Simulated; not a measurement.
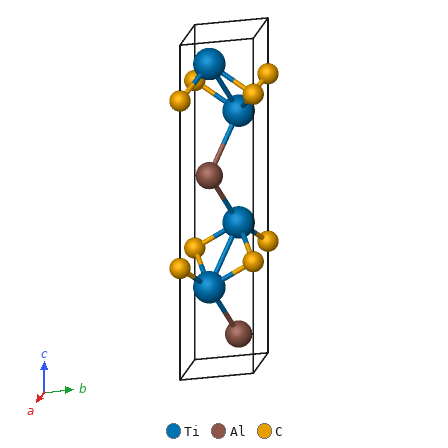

System: Ti₂AlC, space group P6_3/mmc (No. 194). The picture shows the cell.

Structure:
```xyz
8
Lattice="-3.0379 0.0000 0.0000 1.5190 -2.6309 0.0000 0.0000 0.0000 13.6365" Properties=species:S:1:pos:R:3 pbc="T T T"
Ti   -1.5190   -0.8770   12.4996
Ti    0.0000   -1.7539    5.6813
Ti    0.0000   -1.7539   10.2284
Ti   -1.5190   -0.8770    3.4101
Al   -1.5190   -0.8770    7.9549
Al    0.0000   -1.7539    1.1366
C     0.0000    0.0000   11.3640
C     0.0000    0.0000    4.5457
```

Method: rigid slide of a crystal across a plane by tilting cell vector c, one fault a cell, unrelaxed, by plane-wave density functional theory with PAW datasets, free energies less that of the undisturbed cell; scalar-relativistic. Level: PBEsol, no spin polarisation.

wave cutoff 420 eV; k mesh 15×15×3; occupations Gaussian; smearing width 0.15 eV; k shift (0, 0, 0) (mesh steps); start relaxed; height of the cut 0 (fraction of cell vector c); slip vector (1, 0) (multiples of cell vectors a and b).

The points at slip 0.6, 0.7, 0.8 and 0.9 follow from computed ones by symmetry.

Predict the fault energy and shear traction against slip. The slip takes the values 0.0, 0.1, 0.2, 0.3, 0.4, 0.5, 0.6, 0.7, 0.8, 0.9.

The highest fault energy among the points, a lower bound to the barrier to rigid slip along this vector, is 1800 mJ/m² at slip 0.5; no local minimum, hence no metastable fault, shows among the points. The shear traction goes from 0.00 GPa at slip 0.0 to −9.26 GPa at 0.9, not monotonically, with a high of 18.44 GPa at 0.3 and a low of −18.44 GPa at 0.7. The spacing at cut is 2.27 Å.

```json
{"slip (fraction of the slip vector)": "0.0", "fault energy (mJ/m²)": "0.0", "shear traction (GPa)": "0.00"}
{"slip (fraction of the slip vector)": "0.1", "fault energy (mJ/m²)": "143.4", "shear traction (GPa)": "9.26"}
{"slip (fraction of the slip vector)": "0.2", "fault energy (mJ/m²)": "540.1", "shear traction (GPa)": "16.28"}
{"slip (fraction of the slip vector)": "0.3", "fault energy (mJ/m²)": "1083.7", "shear traction (GPa)": "18.44"}
{"slip (fraction of the slip vector)": "0.4", "fault energy (mJ/m²)": "1584.1", "shear traction (GPa)": "13.16"}
{"slip (fraction of the slip vector)": "0.5", "fault energy (mJ/m²)": "1800.9", "shear traction (GPa)": "0.00"}
{"slip (fraction of the slip vector)": "0.6", "fault energy (mJ/m²)": "1584.1", "shear traction (GPa)": "-13.16"}
{"slip (fraction of the slip vector)": "0.7", "fault energy (mJ/m²)": "1083.7", "shear traction (GPa)": "-18.44"}
{"slip (fraction of the slip vector)": "0.8", "fault energy (mJ/m²)": "540.1", "shear traction (GPa)": "-16.28"}
{"slip (fraction of the slip vector)": "0.9", "fault energy (mJ/m²)": "143.4", "shear traction (GPa)": "-9.26"}
```

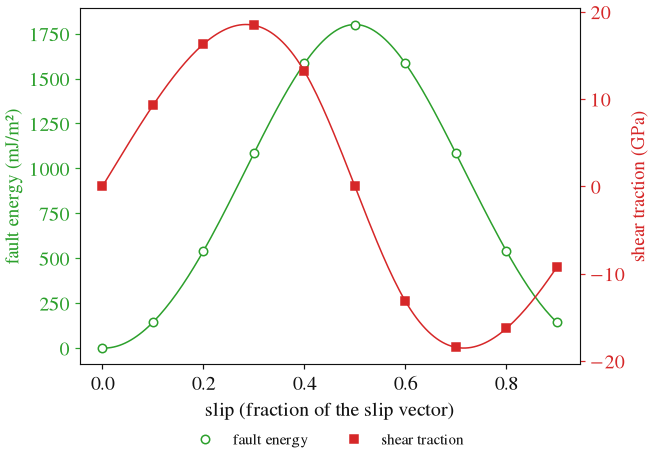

Timing: 6 of the runs behind this (PBEsol single point; inputs of 8 atoms) took 7.8 to 74 s of wall time each (median 57 s), on 2 threads of Arm Neoverse V2. Launch command: `dft run input.yaml --threads 2 --pin off --max-ram 5120MiB --backend cpu --events-out ev --progress --plain --runs-dir out`. The hosts were shared with other jobs. The program was a development build.
